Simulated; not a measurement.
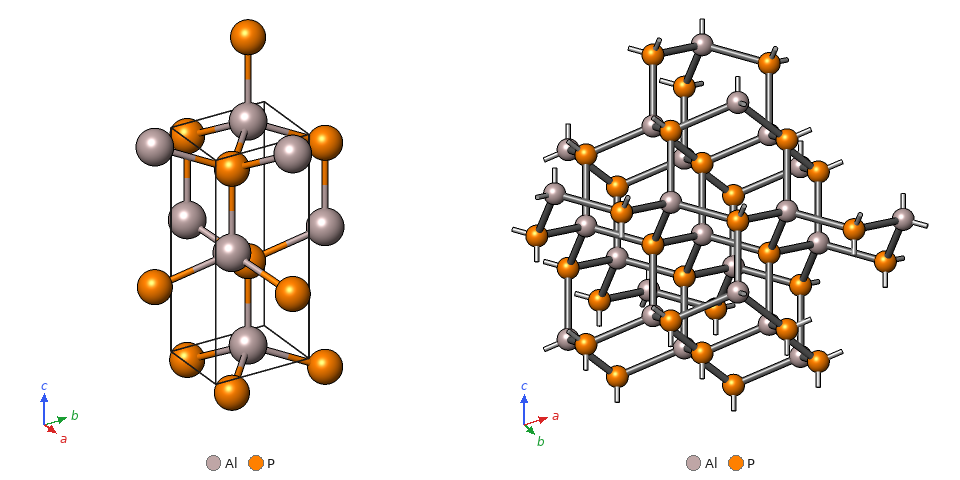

Left: the structure. Right: its underlying net. Nodes are coloured by element. Short stubs are edges that leave the cut-out.

The compound is AlP (space group P6_3mc, No. 186), taken as the geometry relaxed with DFT PBE, scalar-relativistic, plane waves, PAW.

Bonds are taken as Al–P below 2.7 Å. Simplification: prune 0- and 1-connected atoms, fold 2-connected ones into links.

The result is a uninodal 4-connected, three-periodic net: Al and P are 4-connected nodes. It is the lon net, known from lonsdaleite, wurtzite and tridymite. It is a single net, without interpenetration.

```tsv
node	links	point symbol	coordination sequence
Al and P	4	6^6	4 12 25 44 67
```

Run time: the PBE cell relaxation behind this needed 77 s of wall time on one thread of Intel Xeon Platinum 8259CL (Skylake/Cascade Lake). Shared host; development build.
